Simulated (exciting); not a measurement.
# BeB2: 7 runs along one coordinate

System: BeB2 (3 atoms in the cell).
Method: Kohn-Sham DFT of a periodic cell, PBEsol, all-electron LAPW+lo, shipped species files, no spin polarisation (exciting sodium).

The 7 runs differ only in the geometry, by an even scaling of the cell at fixed fractional positions. The structure derives from a Materials Project entry.

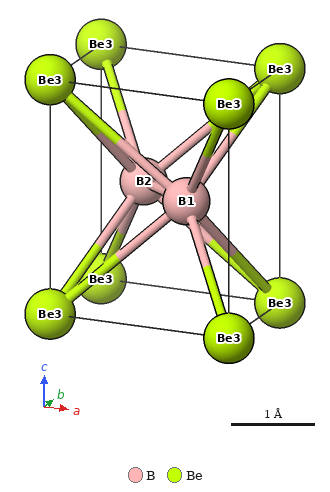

Figure 1. The structure of run 4 (ball-and-stick view of the cell of the calculation, seen slightly off an axis; atoms are numbered from 1 in the order of the input). An atom can appear more than once, as a periodic image.

**Input of run 4**
```
<input>
  <title>BeB2</title>
  <structure speciespath="./" tshift="false">
    <crystal scale="1">
      <basevect>5.536312576841 0.000000000000 0.000000000000</basevect>
      <basevect>-2.768156288326 4.794587334875 0.000000000000</basevect>
      <basevect>0.000000000000 0.000000000000 5.437375118800</basevect>
    </crystal>
    <species speciesfile="B.xml" rmt="1.45">
      <atom coord="0.666666666700 0.333333333300 0.500000000000"/>
      <atom coord="0.333333333300 0.666666666700 0.500000000000"/>
    </species>
    <species speciesfile="Be.xml" rmt="1.45">
      <atom coord="0.000000000000 0.000000000000 0.000000000000"/>
    </species>
  </structure>
  <groundstate do="fromscratch" ngridk="10 10 9" rgkmax="7" gmaxvr="14" lmaxapw="10" lmaxmat="10" lmaxvr="8" xctype="GGA_PBE_SOL" stype="Fermi Dirac" swidth="0.00183747" nempty="12" ValenceRelativity="iora*" epsengy="1e-05" epspot="1e-05" maxscl="60" tforce="true" outputlevel="normal"/>
  <properties>
    <chargedensityplot>
      <plot3d>
        <box grid="15 15 15">
          <origin coord="0 0 0"/>
          <point coord="1 0 0"/>
          <point coord="0 1 0"/>
          <point coord="0 0 1"/>
        </box>
      </plot3d>
    </chargedensityplot>
    <elfplot>
      <plot3d>
        <box grid="15 15 15">
          <origin coord="0 0 0"/>
          <point coord="1 0 0"/>
          <point coord="0 1 0"/>
          <point coord="0 0 1"/>
        </box>
      </plot3d>
    </elfplot>
    <exccplot>
      <plot3d>
        <box grid="15 15 15">
          <origin coord="0 0 0"/>
          <point coord="1 0 0"/>
          <point coord="0 1 0"/>
          <point coord="0 0 1"/>
        </box>
      </plot3d>
    </exccplot>
  </properties>
</input>
```

Command:
```bash
OMP_NUM_THREADS=1 exciting_smp
```

Run 2 has the same physical settings and fractional positions; its lattice vectors (Å) are:
```
   2.890095    0.000000    0.000000
  -1.445048    2.502896    0.000000
   0.000000    0.000000    2.838447
```

**Results, with one run withheld**

```csv
run,volume per atom (Å³),"free energy per atom, from the lowest run given (meV)"
1,6.701,11.66
2,6.844,?
3,6.987,0.00
4,7.129,0.14
5,7.272,3.83
6,7.414,10.73
7,7.557,20.61
```

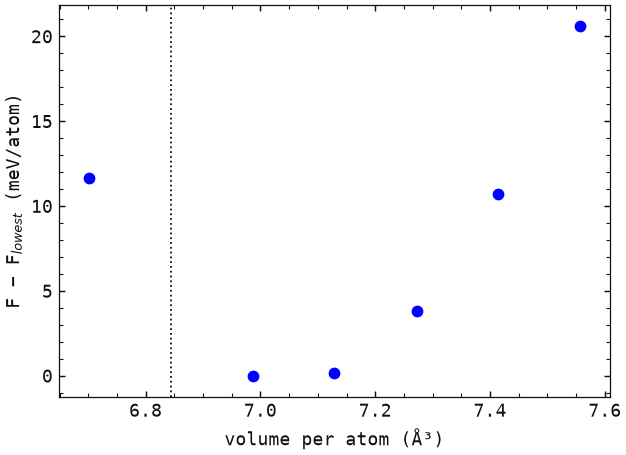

Figure 2. Free energy per atom of the runs given; the dotted line marks run 2.

Fit the runs given and predict run 2.

A cubic polynomial in V^(−2/3) (the Birch–Murnaghan form), fitted to the 6 runs given, misses them by at most 0.01 meV per atom. With x = V^(−2/3) − 0.26901 Å⁻², it reads F = 0.79643 − 811.57 x + 1.3911e+05 x² − 1.5586e+05 x³ (meV per atom). At run 2 it gives 3.71 meV per atom, and the run itself gives 3.73. The fit has its minimum at 7.052 Å³ per atom, where V d²F/dV² gives 206 GPa. Cell shape and fractional positions are held, so this is the stiffness under even scaling; the relaxed bulk modulus wasn't computed.

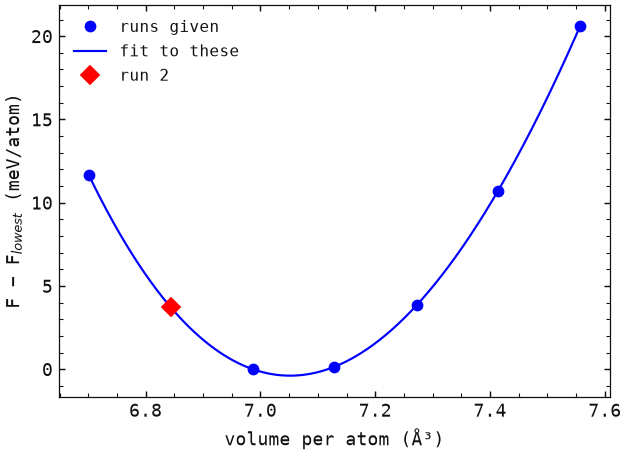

Figure 3. The fit and the withheld run.

**Some lines of the output (run 2)**
```
[...]
 Absolute change in total energy   (target) :  0.250366E-05  ( 0.100000E-04)
 Total energy                               :       -64.12945703
 Fermi energy                               :         0.33260569
 DOS at Fermi energy (states/Ha/cell)       :        19.34897731
 Absolute change in total energy   (target) :  0.228572E-05  ( 0.100000E-04)
 Total energy                               :       -64.12946011
 Fermi energy                               :         0.33260565
 DOS at Fermi energy (states/Ha/cell)       :        19.34880076
 Absolute change in total energy   (target) :  0.307926E-05  ( 0.100000E-04)
 Total energy                               :       -64.12945957
 DOS at Fermi energy (states/Ha/cell)       :        19.34883875
 Absolute change in total energy   (target) :  0.540624E-06  ( 0.100000E-04)
 Total energy                               :       -64.12945965
 DOS at Fermi energy (states/Ha/cell)       :        19.34883194
```

Wall time of the runs with 3 atoms in the input: PBEsol single point, 3.9 min; PBEsol equation of state (6 runs), 3.2 to 5.5 min each. They ran on one thread of Arm Neoverse V1. This isn't a like-for-like benchmark. The hosts were shared, so the times are rough.
